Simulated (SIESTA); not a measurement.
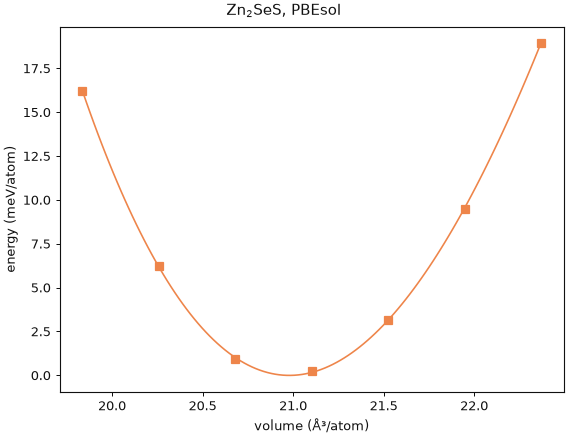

Figure. Energy against volume for Zn₂SeS, space group R3m (No. 160).

A third-order Birch–Murnaghan fit gives V0 = 20.98 Å³/atom, B0 = 74.8 GPa and B′ = 4.9. The energy is 16.22 meV/atom at volume 19.84 Å³/atom and 18.94 meV/atom at 22.37 Å³/atom; the lowest computed point is at volume 21.10 Å³/atom (0.26 meV/atom), and no other minimum shows.

Computed with SIESTA 5.4.2: DFT in numerical atomic orbitals with pseudopotentials, no spin polarisation; energies at scaled volumes of the given cell, shape and fractions fixed, counted from the fit's minimum, third-order Birch-Murnaghan fit. Level: PBEsol.

- k mesh: 8×8×8
- occupations: Fermi–Dirac
- smearing width: 0.05 eV
- potentials: PseudoDojo 0.4 standard, converted to PSML, two zetas on semicore shells
- program settings: basis DZP, mesh cutoff 800 Ry

Structure:
```yaml
crystal:
  lattice:
    - [1.95375, 1.12800, 6.38365]
    - [-1.95375, 1.12800, 6.38365]
    - [0.00000, -2.25600, 6.38365]
  atoms:
    - { symbol: Se, position: [0.62453, 0.62453, 0.62453] }
    - { symbol: Zn, position: [0.49638, 0.49638, 0.49638] }
    - { symbol: Zn, position: [0.00374, 0.00374, 0.00374] }
    - { symbol: S, position: [0.12535, 0.12535, 0.12535] }
```

Caveats: mulliken charges of long orbitals; short basis over semicore shells; valence orbitals made in semicore potential; the atomic fractions, and in a volume scan the shape, are frozen while scaling, which makes layered, chain and framework solids too stiff.

Time and hardware: the PBEsol equation of state behind this (4 atoms in its input) took 11 min of wall time on one thread of AMD EPYC 9R45 (Zen 5). The host was shared, so the time is rough.
